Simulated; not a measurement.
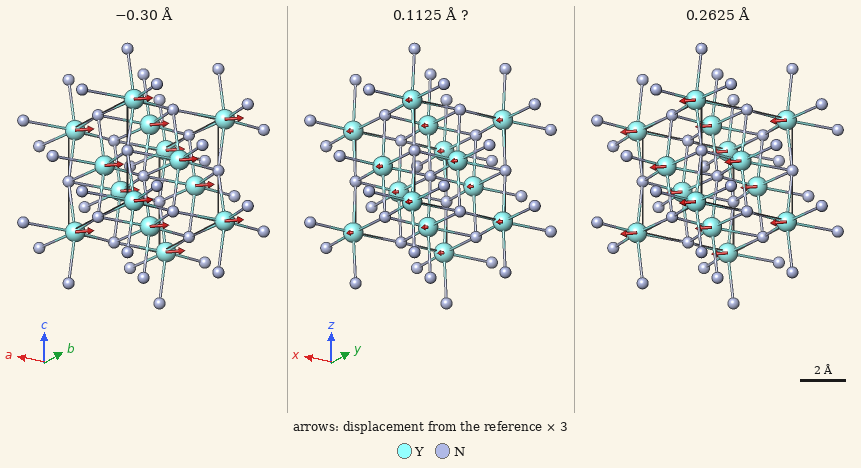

Crystalline YN (Fm-3m): the whole Y sublattice is shifted rigidly, along Cartesian [1 -1 0], all else fixed. A ball-and-stick model of the conventional cell (4 times the calculation's cell), seen from a free direction. Red arrows: displacements from the reference. Lengths and directions refer to the drawn axes.

Level of theory: DFT PBE, scalar-relativistic, plane waves, PAW. Settings: plane-wave cutoff 420 eV; k-point mesh 12 × 12 × 12; occupations gaussian; smearing width 0.03 eV; no spin polarisation. Energies (free energies at the smearing named) are counted from the cell as listed in its source, which wasn't relaxed.

```json
{"displacement (Å)": "−0.3000", "E − E(ref) (meV/cell)": "133.1"}
{"displacement (Å)": "−0.1500", "E − E(ref) (meV/cell)": "23.5"}
{"displacement (Å)": "0.0000", "E − E(ref) (meV/cell)": "0.0"}
{"displacement (Å)": "0.0375", "E − E(ref) (meV/cell)": "1.1"}
{"displacement (Å)": "0.0750", "E − E(ref) (meV/cell)": "4.7"}
{"displacement (Å)": "0.1125", "E − E(ref) (meV/cell)": "?"}
{"displacement (Å)": "0.1875", "E − E(ref) (meV/cell)": "40.5"}
{"displacement (Å)": "0.2250", "E − E(ref) (meV/cell)": "63.9"}
{"displacement (Å)": "0.2625", "E − E(ref) (meV/cell)": "94.5"}
```

One row is withheld. What is its energy?

A straight line between the two neighbours gives 16.6 meV/cell. A cubic through the four nearest rows (0.0375, 0.0750, 0.1875, 0.2250) gives, with Lagrange weights, (−0.3000)(1.1) + (1.0000)(4.7) + (0.5000)(40.5) + (−0.2000)(63.9) = 11.8 meV/cell. The calculation gives 11.8 meV/cell, so the cubic is right to the digits shown and the straight line 4.8 meV/cell too high, as the curve bends upwards here.

The whole profile:

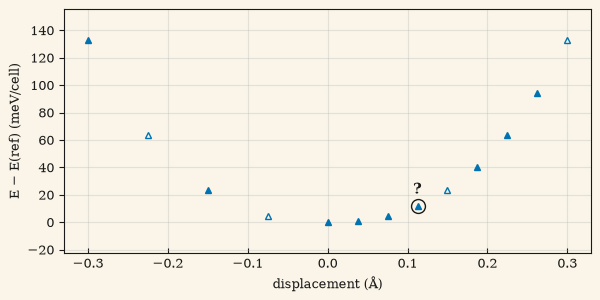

Time and hardware: 8 of the runs behind this (PBE single point; inputs of 2 atoms) took 2.5 to 9 s of wall time each (median 8.7 s), on one thread of Arm Neoverse V1. Launch command: `dft run input.yaml --threads 1 --pin off --max-ram 2560MiB --backend cpu --events-out ev --progress --plain --runs-dir out`. The hosts were shared, and the program was a development build.
